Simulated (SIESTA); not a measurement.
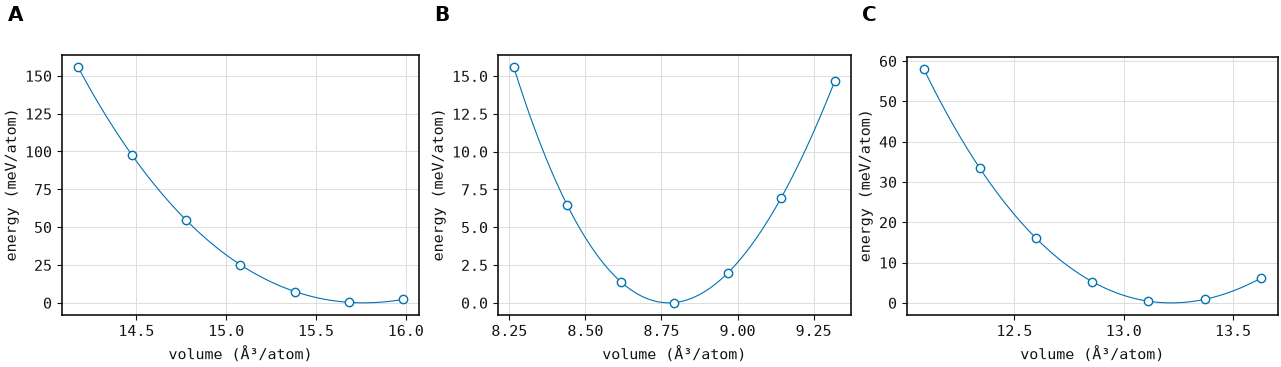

Each panel shows the energy against volume for one of these solids: BaTiO₃, P4mm (No. 99); HfH₂, I4/mmm (No. 139); Pt, Fm-3m (No. 225).

Method: DFT in numerical atomic orbitals with pseudopotentials, no spin polarisation; energies at scaled volumes of the given cell, shape and fractions fixed, counted from the fit's minimum, third-order Birch-Murnaghan fit (SIESTA 5.4.2). Level: PBE.

Match the panels to the solids.

A is Pt (energy from 0 meV/atom to 156 meV/atom, V0 15.77 Å³/atom, B0 244 GPa); B is HfH₂ (energy from 0.01 meV/atom to 15.60 meV/atom, V0 8.774 Å³/atom, B0 153 GPa); C is BaTiO₃ (energy from 0.42 meV/atom to 58.10 meV/atom, V0 13.22 Å³/atom, B0 163 GPa).

For BaTiO₃, limits of the calculation: mulliken charges of long orbitals; shape and atomic fractions are frozen while scaling, which makes layered, chain and framework solids too stiff.

For HfH₂, limits of the calculation: mulliken charges of long orbitals; short basis over semicore shells; shape and atomic fractions are frozen while scaling, which makes layered, chain and framework solids too stiff.

For Pt, limits of the calculation: mulliken charges of long orbitals; spin-orbit coupling left out, heavy elements.

Run times: 3 timed runs behind this (PBE equation of state) needed 2.1 to 13 min of wall time each, on one thread of Arm Neoverse V1 or Arm Neoverse V2. The hosts were shared with other jobs, which can slow a run.
